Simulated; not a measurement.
System: AlCr₂C, space group P6_3/mmc (No. 194).

Structure:
```
CELL_PARAMETERS angstrom
2.81359 0.00000 0.00000
-1.40680 2.43664 0.00000
0.00000 0.00000 12.58289
ATOMIC_POSITIONS crystal
Al 0.66667 0.33333 0.25000
Al 0.33333 0.66667 0.75000
Cr 0.33333 0.66667 0.41561
Cr 0.66667 0.33333 0.91561
Cr 0.66667 0.33333 0.58439
Cr 0.33333 0.66667 0.08439
C 0.00000 0.00000 0.50000
C 0.00000 0.00000 0.00000
```

Calculation: third-order Birch-Murnaghan fit to density functional energies at scaled volumes of the given relaxed cell, shape and atoms relaxed at each volume (as far as symmetry leaves them free); energies count from the fitted minimum; plane waves with PAW datasets, Γ-centred k mesh. Level: PBEsol, no spin polarisation.

- wave cutoff: 420 eV
- k mesh: 12×12×4
- occupations: Gaussian
- smearing width: 0.1 eV

Describe the result: the energy above the minimum and pressure against volume. The volume takes the values 9.489, 9.813, 10.136, 10.460, 10.783, 11.107, 11.430, 11.861 Å³/atom.

A third-order Birch–Murnaghan fit gives V0 = 10.78 Å³/atom, B0 = 200 GPa and B′ = 4.4. The energy above the minimum is 121.7 meV/atom at volume 9.489 Å³/atom and 56.9 meV/atom at 11.861 Å³/atom; the lowest computed point is at volume 10.783 Å³/atom (0.0 meV/atom). The pressure falls from 33.91 GPa at volume 9.489 Å³/atom to −15.40 GPa at 11.861 Å³/atom, and changes sign near 10.78 Å³/atom. The solid is metallic at every point.

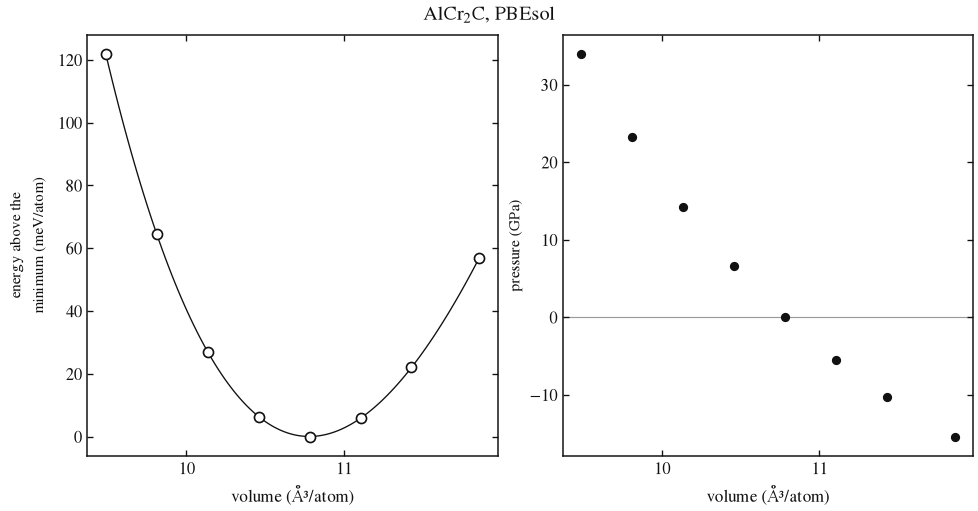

Keep in mind: no spin polarisation, a magnetic state may lie lower.

Wall time of the runs with 8 atoms in the input, where recorded: PBEsol fixed-volume relaxation (7 runs), 12 to 61 s each; PBEsol cell relaxation, 75 s. They ran on 2 threads of AMD EPYC 7571 or Intel Xeon 6975P-C (Granite Rapids). Launch command: `dft run input.yaml --threads 2 --pin off --max-ram 5120MiB --backend cpu --events-out ev --progress --plain --runs-dir out`. Each time covers all that its run computed. The hosts were shared with other jobs. The program was a development build.
